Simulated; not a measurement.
System: Ce.

```cif
data_structure
_symmetry_space_group_name_H-M 'P 1'
_symmetry_Int_Tables_number 1
_cell_length_a 5.2291
_cell_length_b 5.2291
_cell_length_c 5.2291
_cell_angle_alpha 90.000
_cell_angle_beta 90.000
_cell_angle_gamma 90.000
_cell_volume 142.98
loop_
_atom_site_label
_atom_site_type_symbol
_atom_site_fract_x
_atom_site_fract_y
_atom_site_fract_z
_atom_site_occupancy
Ce1 Ce 0.00000 0.00000 0.00000 1
Ce2 Ce 0.50000 0.50000 0.00000 1
Ce3 Ce 0.50000 0.00000 0.50000 1
Ce4 Ce 0.00000 0.50000 0.50000 1
```

Space group Fm-3m; computed pressure about −8 GPa in this cell; the SCF solution may not be the lowest one; no Hubbard U on the f states and no spin–orbit coupling; spin-polarised.

The calculation used Kohn-Sham DFT of a periodic cell, PBEsol, built-in PAW earlier set.

Q: Predict the valence pseudo-density, electron localisation function and spin density between the atoms.

A: Ce–Ce (3.70 Å): ρ at the midpoint is about 0.1 e/Å³; the ELF is about 0.10 at the midpoint (no localised pair shows between them).
The largest spin moments sit on Ce: +0.8 μB (×4) in one cell of 4 atoms: parallel main moments, as they must be, since the calculation's own cell holds one magnetic site. The cell of the calculation (1 atoms) carries 0.9 μB of net spin moment.

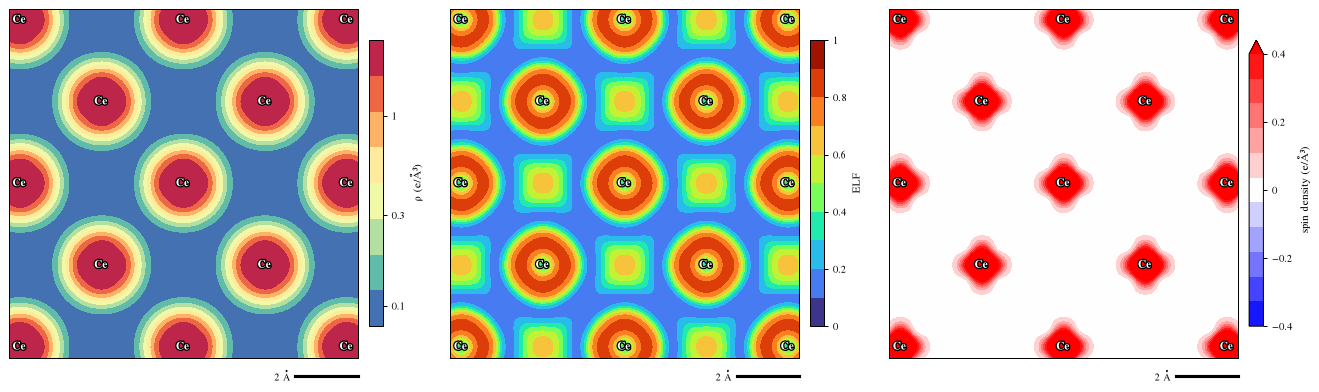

Computed valence pseudo-density, electron localisation function and spin density on the (010) plane of the conventional cell, in this order. 

In a PAW calculation such maps are meaningful between the atoms, not at the nuclei.

The PBEsol single point behind this took 4.3 s on 2 threads of Arm Neoverse V2, with a peak memory of 0.37 GiB. The command was `dft run input.yaml --threads 2 --pin off --max-ram 5632MiB --backend cpu --events-out ev --progress --plain --runs-dir out`. The host was shared with other jobs. The program was a development build.
